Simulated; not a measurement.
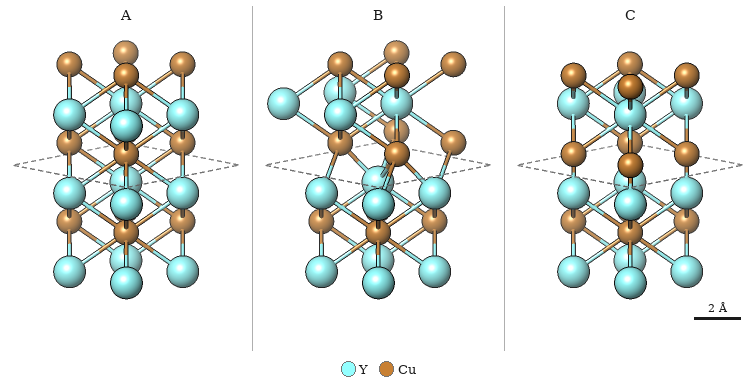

Frames of a one-coordinate scan of a crystal of YCu (Pm-3m). Style: ball-and-stick. Shown: the layers on both sides of the dashed plane, from the side, nearly along that plane.

These are results of an electronic-structure code, DFT PBE, scalar-relativistic, plane waves, PAW, not measurements. (plane-wave cutoff 420 eV; k-point mesh 17 × 17 × 6; occupations gaussian; smearing width 0.15 eV; no spin polarisation). Energies (free energies at the smearing named) are counted from the relaxed crystal.

Which coordinate changes from frame to frame?

Answer. The crystal above a cut along the (1 0 0) plane of the conventional cell (between a plane of Y below and one of Cu above, 1.74 Å apart) is slid rigidly by fractions of an in-plane lattice vector 4.92 Å long (a generalised stacking fault). In the frames the slip is 0.00 (A), 0.167 (B), 0.50 (C). One cut stands in each cell, which starts 10.4 Å high; nothing is relaxed, and the dashed outline marks the cut. Their energies are 0 mJ/m², 806 mJ/m², 7839 mJ/m².

Timing: 4 of the runs behind this (PBE single point; inputs of 6 atoms) needed 31 s to 3.9 min of wall time each, on 2 threads of Arm Neoverse V1. Launch command: `dft run input.yaml --threads 2 --pin off --max-ram 5120MiB --backend cpu --events-out ev --progress --plain --runs-dir out`. The hosts were shared, and the program was a development build.
